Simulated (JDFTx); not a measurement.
## GaP: band-structure run

- system: GaP (F-43m, 2 atoms in the cell)
- method: Kohn-Sham DFT of a periodic cell, PBEsol, PseudoDojo-SR-PBEsol-0.4.1-standard, no spin polarisation (JDFTx 1.7.0 (patched build))

The structure derives from an entry of the Crystallography Open Database.

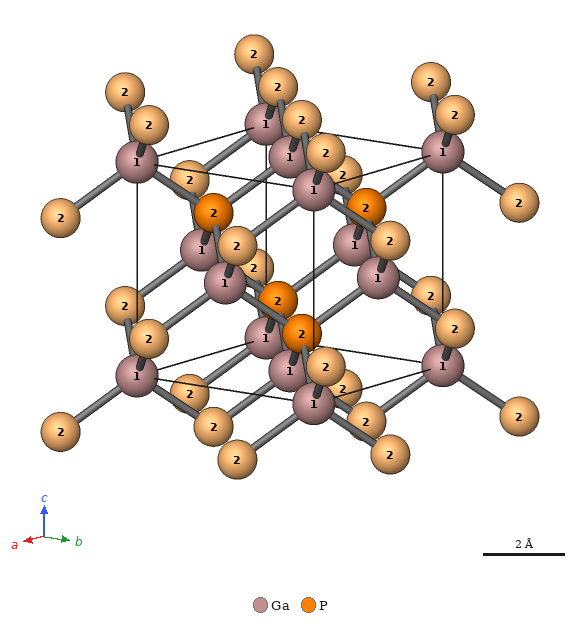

Figure 1. The structure as given in the input (ball-and-stick view of the cell 4 times as large as that of the calculation, set on its symmetry axes, seen at an oblique angle; neighbours outside the cell are drawn fainter; atoms are numbered from 1 in the order of the input). Near neighbours in the crystal (not all of them lie inside the picture): Ga has 4 P at 2.36 Å; P has 4 Ga at 2.36 Å.

**Results in brief**

- outcome: converged
- space group (tolerance 0.01 Å): F-43m (216)
- electrons treated: 18
- gap on the band path: 1.47 eV
- hardware: 1 thread of Intel Xeon (Granite Rapids), 16 GiB of memory available, shared host
- wall time: 21 s
- peak memory: 0.11 GiB

**Input**
```
lattice Face-Centered Cubic 10.2999522423
coords-type Lattice
ion Ga     0.0000000000     0.0000000000     0.0000000000 1
ion P      0.7500000000     0.7500000000     0.7500000000 1

ion-species pseudo/Ga.upf
ion-species pseudo/P.upf
elec-cutoff 40 320
elec-ex-corr gga-PBEsol
elec-smearing Fermi 0.0018374661
elec-n-bands 15
electronic-minimize nIterations 30 energyDiffThreshold 1e-06
davidson-band-ratio 1.3
forces-output-coords Cartesian
include path.kpoints
symmetries none
fix-electron-density run.$VAR

dump-name bands.$VAR
dump End Ecomponents EigStats BandEigs Kpoints Forces
```

**File path.kpoints**
```
kpoint +0.0000000000 +0.0000000000 +0.0000000000 0.020000000000
kpoint +0.0714285714 +0.0000000000 +0.0714285714 0.020000000000
kpoint +0.1428571429 +0.0000000000 +0.1428571429 0.020000000000
kpoint +0.2142857143 +0.0000000000 +0.2142857143 0.020000000000
kpoint +0.2857142857 +0.0000000000 +0.2857142857 0.020000000000
kpoint +0.3571428571 +0.0000000000 +0.3571428571 0.020000000000
kpoint +0.4285714286 +0.0000000000 +0.4285714286 0.020000000000
kpoint +0.5000000000 +0.0000000000 +0.5000000000 0.020000000000
kpoint +0.5000000000 +0.0833333333 +0.5833333333 0.020000000000
kpoint +0.5000000000 +0.1666666667 +0.6666666667 0.020000000000
kpoint +0.5000000000 +0.2500000000 +0.7500000000 0.020000000000
kpoint +0.4375000000 +0.3125000000 +0.7500000000 0.020000000000
kpoint +0.3750000000 +0.3750000000 +0.7500000000 0.020000000000
kpoint +0.3281250000 +0.3281250000 +0.6562500000 0.020000000000
kpoint +0.2812500000 +0.2812500000 +0.5625000000 0.020000000000
kpoint +0.2343750000 +0.2343750000 +0.4687500000 0.020000000000
kpoint +0.1875000000 +0.1875000000 +0.3750000000 0.020000000000
kpoint +0.1406250000 +0.1406250000 +0.2812500000 0.020000000000
kpoint +0.0937500000 +0.0937500000 +0.1875000000 0.020000000000
kpoint +0.0468750000 +0.0468750000 +0.0937500000 0.020000000000
kpoint +0.0000000000 +0.0000000000 +0.0000000000 0.020000000000
kpoint +0.0833333333 +0.0833333333 +0.0833333333 0.020000000000
kpoint +0.1666666667 +0.1666666667 +0.1666666667 0.020000000000
kpoint +0.2500000000 +0.2500000000 +0.2500000000 0.020000000000
kpoint +0.3333333333 +0.3333333333 +0.3333333333 0.020000000000
kpoint +0.4166666667 +0.4166666667 +0.4166666667 0.020000000000
kpoint +0.5000000000 +0.5000000000 +0.5000000000 0.020000000000
kpoint +0.5250000000 +0.4500000000 +0.5250000000 0.020000000000
kpoint +0.5500000000 +0.4000000000 +0.5500000000 0.020000000000
kpoint +0.5750000000 +0.3500000000 +0.5750000000 0.020000000000
kpoint +0.6000000000 +0.3000000000 +0.6000000000 0.020000000000
kpoint +0.6250000000 +0.2500000000 +0.6250000000 0.020000000000
kpoint +0.5625000000 +0.2500000000 +0.6875000000 0.020000000000
kpoint +0.5000000000 +0.2500000000 +0.7500000000 0.020000000000
kpoint +0.5000000000 +0.2916666667 +0.7083333333 0.020000000000
kpoint +0.5000000000 +0.3333333333 +0.6666666667 0.020000000000
kpoint +0.5000000000 +0.3750000000 +0.6250000000 0.020000000000
kpoint +0.5000000000 +0.4166666667 +0.5833333333 0.020000000000
kpoint +0.5000000000 +0.4583333333 +0.5416666667 0.020000000000
kpoint +0.5000000000 +0.5000000000 +0.5000000000 0.020000000000
kpoint +0.4791666667 +0.4791666667 +0.5416666667 0.020000000000
kpoint +0.4583333333 +0.4583333333 +0.5833333333 0.020000000000
kpoint +0.4375000000 +0.4375000000 +0.6250000000 0.020000000000
kpoint +0.4166666667 +0.4166666667 +0.6666666667 0.020000000000
kpoint +0.3958333333 +0.3958333333 +0.7083333333 0.020000000000
kpoint +0.3750000000 +0.3750000000 +0.7500000000 0.020000000000
kpoint +0.6250000000 +0.2500000000 +0.6250000000 0.020000000000
kpoint +0.5833333333 +0.1666666667 +0.5833333333 0.020000000000
kpoint +0.5416666667 +0.0833333333 +0.5416666667 0.020000000000
kpoint +0.5000000000 +0.0000000000 +0.5000000000 0.020000000000
```

Run as:
```bash
jdftx -c 1 -i bands.in -o bands.out
```

**Log**
```
*************** JDFTx 1.7.0 (patched build) ***************

Input parsed successfully to the following command list (including defaults):
[... the input with its defaults ...]

---------- Initializing the Grid ----------
R =
[            0      5.14998      5.14998  ]
[      5.14998            0      5.14998  ]
[      5.14998      5.14998            0  ]
unit cell volume = 273.178
G =
[  -0.610021   0.610021   0.610021  ]
[   0.610021  -0.610021   0.610021  ]
[   0.610021   0.610021  -0.610021  ]
Minimum fftbox size, Smin = [  60  60  60  ]
Chosen fftbox size, S = [  60  60  60  ]

---------- Initializing tighter grid for wavefunction operations ----------
R =
[            0      5.14998      5.14998  ]
[      5.14998            0      5.14998  ]
[      5.14998      5.14998            0  ]
unit cell volume = 273.178
G =
[  -0.610021   0.610021   0.610021  ]
[   0.610021  -0.610021   0.610021  ]
[   0.610021   0.610021  -0.610021  ]
Minimum fftbox size, Smin = [  44  44  44  ]
Chosen fftbox size, S = [  48  48  48  ]

---------- Exchange Correlation functional ----------
Initalized PBEsol GGA exchange.
Initalized PBEsol GGA correlation.

---------- Setting up pseudopotentials ----------
Width of ionic core gaussian charges (only for fluid interactions / plotting) set to 0

Reading pseudopotential file 'pseudo/Ga.upf':
  'Ga' pseudopotential, 'PBESOL' functional
  Generated using ONCVPSP code by D. R. Hamann
  13 valence electrons, 3 orbitals, 6 projectors, 1001 radial grid points, with lMax = 2
    3D    l: 2   occupation: 10.0   eigenvalue: -0.704192
    4S    l: 0   occupation:  2.0   eigenvalue: -0.329374
    4P    l: 1   occupation:  1.0   eigenvalue: -0.094479
  Core radius for overlap checks: 1.84 bohrs.

Reading pseudopotential file 'pseudo/P.upf':
  'P' pseudopotential, 'PBESOL' functional
  Generated using ONCVPSP code by D. R. Hamann
  5 valence electrons, 2 orbitals, 6 projectors, 1001 radial grid points, with lMax = 2
    3S    l: 0   occupation:  2.0   eigenvalue: -0.511448
    3P    l: 1   occupation:  3.0   eigenvalue: -0.201377
  Core radius for overlap checks: 1.66 bohrs.

Initialized 2 species with 2 total atoms.

Folded 50 k-points by 1x1x1 to 50 k-points.

---------- Setting up k-points, bands, fillings ----------
No reducable k-points.
Computing the number of bands and number of electrons
Calculating initial fillings.
nElectrons:  18.000000   nBands: 15   nStates: 50

----- Setting up reduced wavefunction bases (one per k-point) -----
average nbasis = 3298.780 , ideal nbasis = 3300.879

---------- Setting up ewald sum ----------
Optimum gaussian width for ewald sums = 2.339030 bohr.
Real space sum over 1331 unit cells with max indices [  5  5  5  ]
Reciprocal space sum over 2197 terms with max indices [  6  6  6  ]

---------- Allocating electronic variables ----------
Reading n from file 'run.n' ... done
Initializing wave functions:  linear combination of atomic orbitals
Note: number of bands (15) exceeds available atomic orbitals (13)

----------- Band structure minimization -------------
Minimization will be done independently for each quantum number.

---- Minimization of quantum number:     0  [ +0.0000000 +0.0000000 +0.0000000 ]  0.040000000 ----
BandDavidson: Iter:   0  Eband: +0.115258126944755
BandDavidson: Iter:   1  Eband: +0.092514602223941  dEband: -2.274352e-02
BandDavidson: Iter:   2  Eband: +0.088546907744669  dEband: -3.967694e-03
BandDavidson: Iter:   3  Eband: +0.087292920471002  dEband: -1.253987e-03
[... 707 lines of inner loops ...]
BandDavidson: Iter:  11  Eband: +0.097066601352251  dEband: -1.221589e-06
BandDavidson: Iter:  12  Eband: +0.097066048701123  dEband: -5.526511e-07
BandDavidson: Converged (dEband<1.000000e-06)
	FillingsUpdate:  mu: +0.304427682  nElectrons: 18.000000

Dumping 'bands.eigStats' ...
	eMin: -0.263554 at state 7 ( [ +0.500000 +0.000000 +0.500000 ] spin 0 )
	HOMO: +0.276394 at state 20 ( [ +0.000000 +0.000000 +0.000000 ] spin 0 )
	mu  : +0.304428
	LUMO: +0.330356 at state 6 ( [ +0.428571 +0.000000 +0.428571 ] spin 0 )
	eMax: +0.729898 at state 35 ( [ +0.500000 +0.333333 -0.333333 ] spin 0 )
	HOMO-LUMO gap: +0.053963
	Optical gap  : +0.063788 at state 20 ( [ +0.000000 +0.000000 +0.000000 ] spin 0 )
Done!
```
